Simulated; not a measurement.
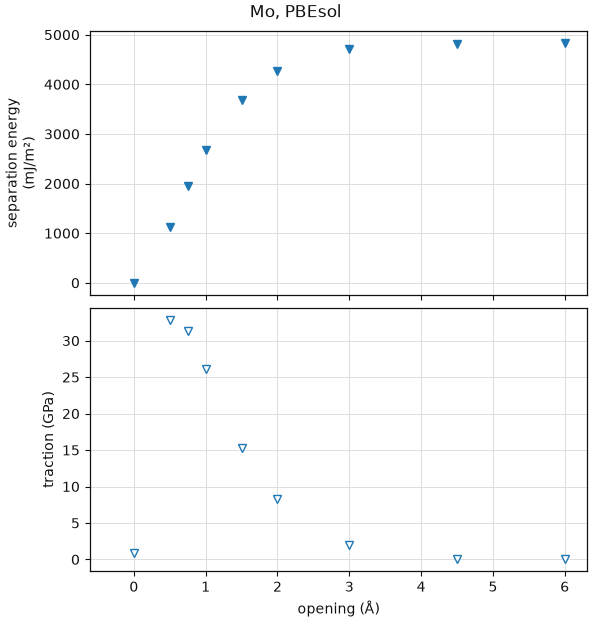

The plot gives the computed separation energy and traction against opening for Mo, space group P6/mmm (No. 191).

Starting cell:
```
CELL_PARAMETERS angstrom
-1.37117 -2.37493 0.00000
1.37117 -2.37493 0.00000
0.00000 0.00000 9.96828
ATOMIC_POSITIONS crystal
Mo 0.00000 0.00000 0.87500
Mo 0.00000 0.00000 0.12500
Mo 0.00000 0.00000 0.37500
Mo 0.00000 0.00000 0.62500
```

How it was computed, with an electronic-structure code: rigid opening of a crystal across a plane by lengthening cell vector c along the normal, one cut a cell, unrelaxed, by plane-wave density functional theory with PAW datasets, free energies less that of the undisturbed cell; scalar-relativistic. Level: PBEsol, no spin polarisation.

```tsv
setting	value
wave cutoff	420 eV
k mesh	25×25×6
occupations	Gaussian
smearing width	0.15 eV
k shift	(0, 0, 0) (mesh steps)
start	relaxed
height of the cut	0 (fraction of cell vector c)
```

The points at opening −0.30 Å, −0.15 Å and 0.25 Å are left out of the plot. What values does the calculation give there?

```json
{"opening (Å)": "-0.30", "separation energy (mJ/m²)": "874.7", "traction (GPa)": "-68"}
{"opening (Å)": "-0.15", "separation energy (mJ/m²)": "179.9", "traction (GPa)": "-27"}
{"opening (Å)": "0.25", "separation energy (mJ/m²)": "374.7", "traction (GPa)": "25"}
```

Time and hardware: 12 of the runs behind this (PBEsol single point; inputs of 4 atoms) took 9.7 to 23 s of wall time each (median 15 s), on 2 threads of Arm Neoverse V2. Launch command: `dft run input.yaml --threads 2 --pin off --max-ram 5120MiB --backend cpu --events-out ev --progress --plain --runs-dir out`. The hosts were shared, and the program was a development build.
